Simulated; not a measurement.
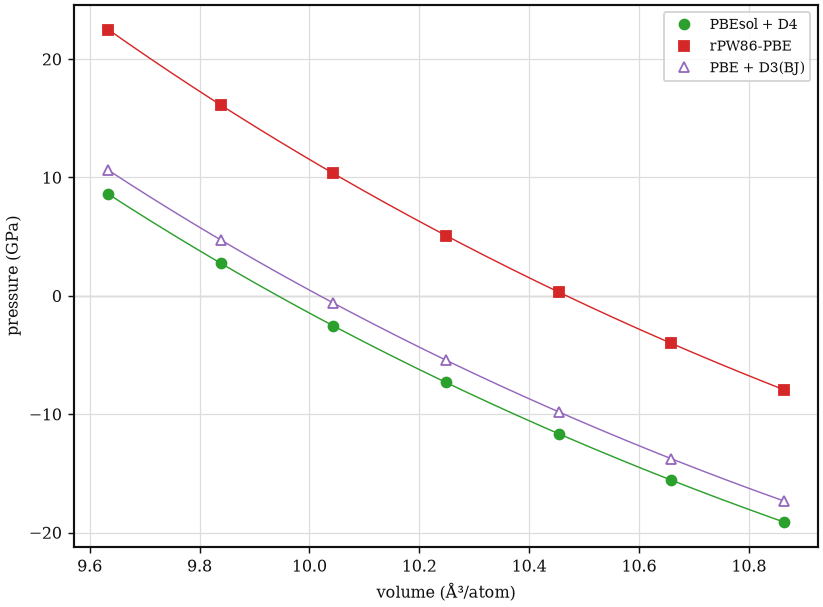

Figure. Pressure against volume, with one curve for each functional, for ZrB₂ (space group P6/mmm).

The fitted equilibrium volumes, smallest first, are PBEsol + D4 9.943, PBE + D3(BJ) 10.019, rPW86-PBE 10.468 Å³/atom. The fitted bulk moduli, smallest first, are rPW86-PBE 230.1, PBE + D3(BJ) 250.8, PBEsol + D4 256.3 GPa. For PBEsol + D4, the pressure falls from 8.60 GPa at volume 9.63 Å³/atom to −19.11 GPa at 10.86 Å³/atom, and changes sign near 9.95 Å³/atom. For rPW86-PBE, the pressure falls from 22.50 GPa at volume 9.63 Å³/atom to −7.93 GPa at 10.86 Å³/atom, and changes sign near 10.47 Å³/atom. For PBE + D3(BJ), the pressure falls from 10.62 GPa at volume 9.63 Å³/atom to −17.33 GPa at 10.86 Å³/atom, and changes sign near 10.02 Å³/atom.

Method: plane-wave DFT, no spin polarisation; energies at scaled volumes of the given cell, shape and fractions fixed, counted from the fit's minimum, third-order Birch-Murnaghan fit. All runs: no spin polarisation.

k mesh 10×10×8; occupations Fermi–Dirac; smearing width 0.05 eV; potentials built-in PAW; wave cutoff 420 eV; density cutoff 1680 eV.

Note: the functional was run on potentials made for another functional (rPW86-PBE); the atomic fractions, and in a volume scan the shape, are frozen while scaling, which makes layered, chain and framework solids too stiff.

Wall-clock times with 3 atoms in the input: PBE+D3(BJ) single point (7 runs), 0.91 to 1.2 s each; rPW86-PBE single point (7 runs), 0.99 to 1.3 s each; PBEsol+D4 single point (7 runs), 1.2 to 1.5 s each; PBE+D3(BJ) equation of state, 7 s; rPW86-PBE equation of state, 8 s; PBEsol+D4 equation of state, 8.8 s. They ran on 2 threads of Arm Neoverse V1. This isn't a like-for-like benchmark. The hosts were shared, so the times are rough. The program was a development build.
